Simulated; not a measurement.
The structure in question:

```
CELL_PARAMETERS angstrom
-2.10588 -0.00159 1.36845
2.10832 -0.00158 1.37220
0.00000 5.95978 -0.00691
ATOMIC_POSITIONS crystal
Cu 0.00000 0.00000 0.00000
Cu 0.66667 0.33333 0.66667
Cu 0.33333 0.66667 0.33333
```

**Describe what this structure looks like.**

The element is copper. Strictly the space group is Immm (No. 71, within 0.01 Å). It is a distorted form of a face-centred cubic structure, space group Fm-3m (No. 225) within 0.45 Å: face-centred cubic (Cu type). The cell holds three atoms.

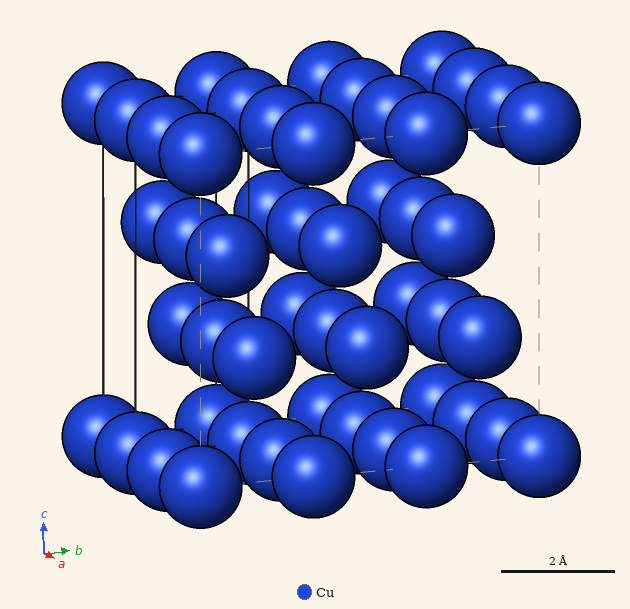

View slightly off an axis, drawn as a spheres-only model. The solid frame is a single unit cell within a 3×3×1 block. Colours: copper blue.

Its origin is a structure based on an entry of the Materials Project. The cell was then strained or its atoms displaced on purpose. A calculation with the program used it as input.

At this level of theory the cell isn't at rest (compressed, at 8 GPa), so its distances can differ from those at equilibrium, the more so the softer the solid.

Cost: the PBE single point behind this (3 atoms in its input) needed 15 s of wall time on 4 threads of Arm Neoverse V1, with a peak memory of 0.77 GiB. The host was shared with other jobs. The program was a development build.
